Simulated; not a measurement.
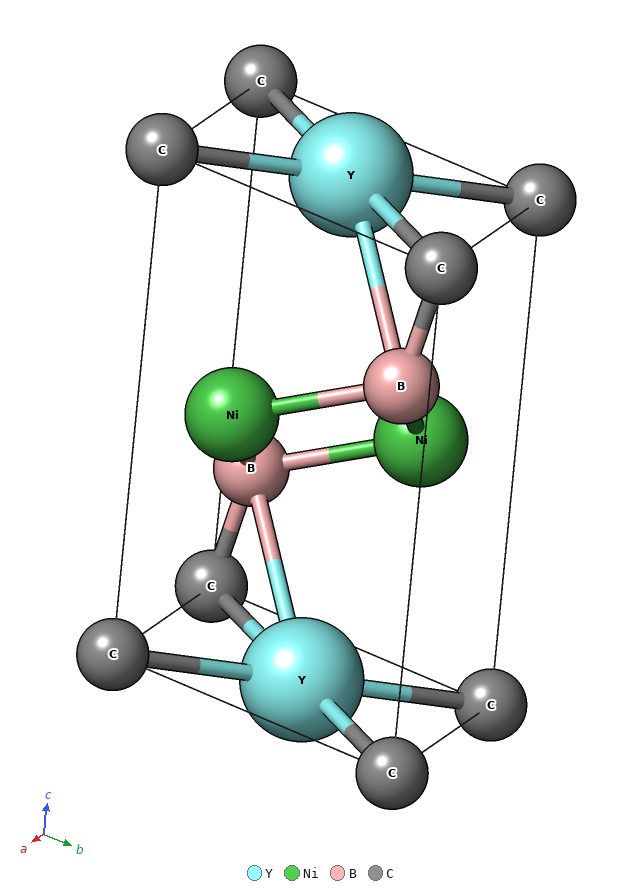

Structure drawing (ball-and-stick), viewed slightly off an axis. The wireframe shows the cell (the run's own, in a reduced setting).

```xyz
6
Lattice="0.0000 -3.5397 0.0000 3.5397 0.0000 0.0000 -1.7699 1.7699 5.2172" Properties=species:S:1:pos:R:3 pbc="T T T"
Y     0.0000    0.0000    5.2172
Ni    0.0000   -1.7699    2.6086
Ni    1.7699    0.0000    2.6086
B     0.0000    0.0000    1.4942
B     1.7699   -1.7699    3.7230
C     1.7699   -1.7699    5.2172
```

Theory: DFT PBE, scalar-relativistic, plane waves, PAW. Numerical settings: an energy cutoff of 420 eV, k-points about 0.18 Å⁻¹ apart, Gaussian smearing of 0.1 eV, no spin polarisation (a spin-restricted run, not always the ground state).

> How are the electrons shared out in a Bader analysis?

Y +1.78 e; Ni -0.14 e; B +0.45 e; C -2.40 e.

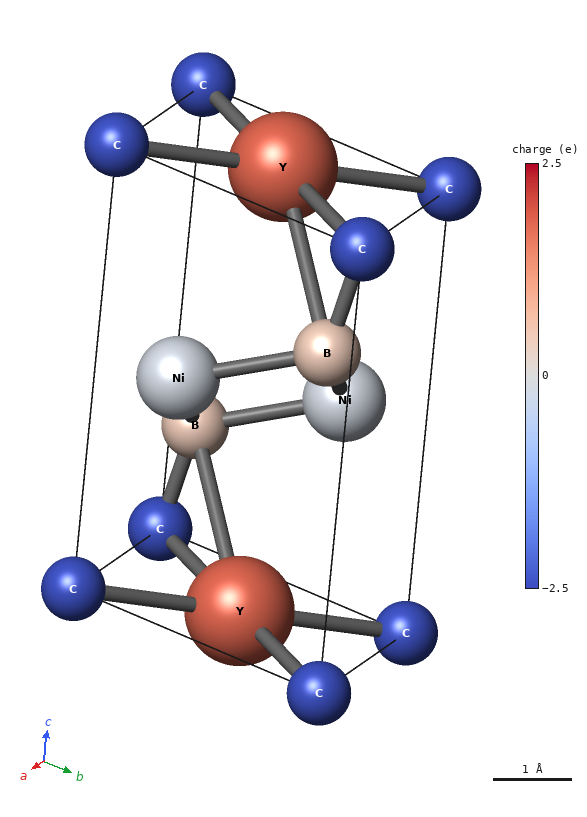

The atoms coloured by those charges.

Origin of the cell: a structure listed in the Materials Project. Earlier steps of the study may have refined or changed the cell and positions. It went into a calculation with the program.

Timing: the PBE single point behind this (6 atoms in its input) took 8.1 min (wall time) on one thread of AMD EPYC (Zen 3), with a peak memory of 1.3 GiB. Launch command: `dft run input.yaml --threads 1 --pin off --max-ram 2560MiB --backend cpu --events-out ev --progress --plain --runs-dir out`. The host was shared, so the time is rough. The program was a development build.
